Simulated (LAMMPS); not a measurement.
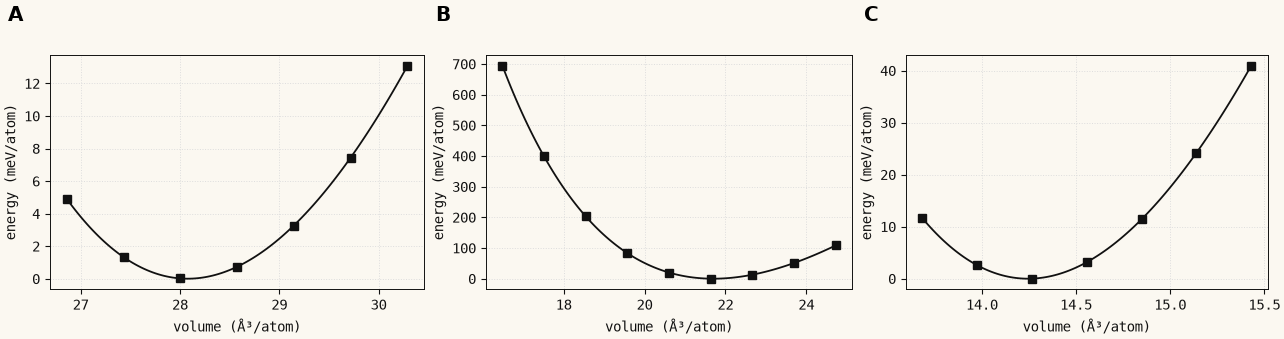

Each panel shows the energy against volume for one of these solids: CuAu, P4/mmm (No. 123); RhPb, P6/mmm (No. 191); Tl, P6_3/mmc (No. 194).

Computed with LAMMPS 22 Jul 2025 update 4: interatomic potential or force field; energies at scaled volumes of the given cell, shape and fractions fixed unless a setting frees them, counted from the fit's minimum, third-order Birch-Murnaghan fit. All runs: no spin-orbit coupling.

Which panel belongs to which solid?

A is Tl (energy from 0.02 meV/atom to 13.08 meV/atom, V0 28.08 Å³/atom, B0 27.5 GPa); B is RhPb (energy from 0 meV/atom to 694 meV/atom, V0 21.7 Å³/atom, B0 105 GPa); C is CuAu (energy from 0.01 meV/atom to 40.91 meV/atom, V0 14.24 Å³/atom, B0 156 GPa).

For CuAu, limits of the calculation: cross terms by mixing rule; the atomic fractions, and in a volume scan the shape, are frozen while scaling, which makes layered, chain and framework solids too stiff.

For RhPb, limits of the calculation: cross terms by mixing rule; the atomic fractions, and in a volume scan the shape, are frozen while scaling, which makes layered, chain and framework solids too stiff.

For Tl, limits of the calculation: the atomic fractions, and in a volume scan the shape, are frozen while scaling, which makes layered, chain and framework solids too stiff.

Timing: 3 timed runs behind this took 0.08 to 0.17 s of wall time each, on one thread of various AMD EPYC, Arm Neoverse and Intel Xeon processors. Launch command: `lmp -in in.lammps -log none -nocite`. The hosts were shared, so the times are rough.
